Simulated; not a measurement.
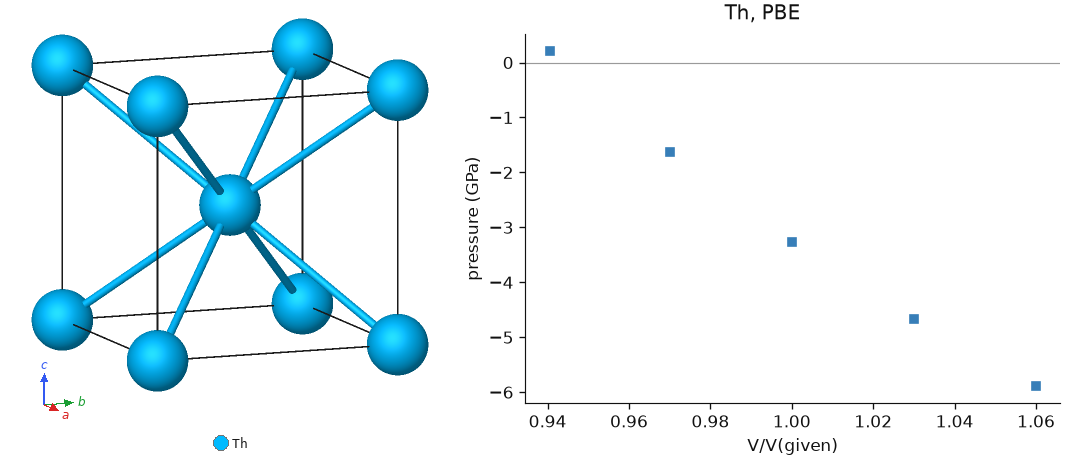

Computed with an electronic-structure code: periodic Kohn-Sham DFT of a crystal at fixed atoms, scaled to the stated factor times the given cell; pressure positive in compression. Level: PBE, no spin-orbit coupling.

method frozen-core PAW; relativity scalar; k mesh 11×11×11; occupations Fermi–Dirac; smearing width 0.03 eV; wave cutoff 420 eV; PAW set soft_2.

Starting cell:
```
CELL_PARAMETERS angstrom
-2.05500 2.05500 2.05500
2.05500 -2.05500 2.05500
2.05500 2.05500 -2.05500
ATOMIC_POSITIONS crystal
Th 0.00000 0.00000 0.00000
```

Figure. Pressure against V/V(given) for Th, space group Im-3m (No. 229). The conventional cell is drawn beside the plot.

V(given) is 34.71 Å³/atom.

The pressure falls from 0.213 GPa at V/V(given) 0.941 to −5.891 GPa at 1.060, and changes sign near 0.944. The volume at zero pressure from a fit of the pressures is 32.8 Å³/atom. The bulk modulus from that fit is 61.7 GPa.

Limits of the calculation: no spin-orbit coupling on heavy atoms.

Run times: 5 timed runs behind this took 2.2 to 6.5 s of wall time each (median 2.3 s), on one thread (processor not recorded). The program was a development build.
